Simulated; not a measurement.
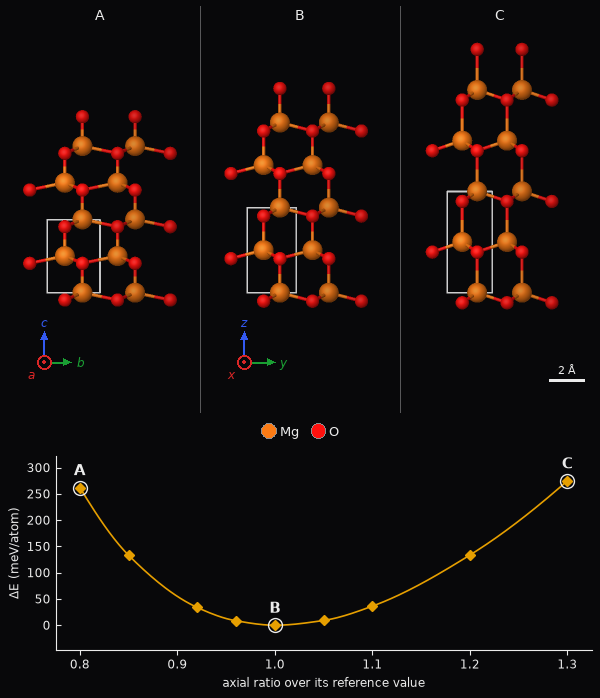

Crystalline MgO (P6_3mc): the ratio of the cell's length along z to its lengths across, counted as 1 for the reference, is changed at fixed volume (a c/a path), with the atoms kept at their fractional coordinates. x, y and z are the Cartesian axes of the input. The lettered frames are marked on the plot. Style: ball-and-stick. Shown: the cell of the calculation, repeated 2 × 2 × 2 with one cell outlined, along the a axis.

Method: DFT LDA, scalar-relativistic, plane waves, PAW. (plane-wave cutoff 420 eV; k-point mesh 9 × 9 × 6; occupations gaussian; smearing width 0.05 eV; no spin polarisation). Energies (free energies at the smearing named) are counted from the cell as listed in its source, which wasn't relaxed.

What does the scan show?

The lowest computed point lies at the relative ratio 1.00 (0.0 meV/atom). The unrelaxed reference is under a pressure of −4.3 GPa. The distortion keeps the space group P6_3mc. At the relative ratio 1.30 the cell of the drawing goes a 3.308 → 3.031 Å, b 3.308 → 3.031 Å, c 4.983 → 5.935 Å.

Timing: 9 of the runs behind this (LDA single point; inputs of 4 atoms) needed 8.7 to 19 s of wall time each (median 11 s), on one thread (processor not recorded). Launch command: `dft run input.yaml --threads 1 --pin off --max-ram 1228MiB --backend cpu --events-out ev --progress --plain --runs-dir out`. The program was a development build.
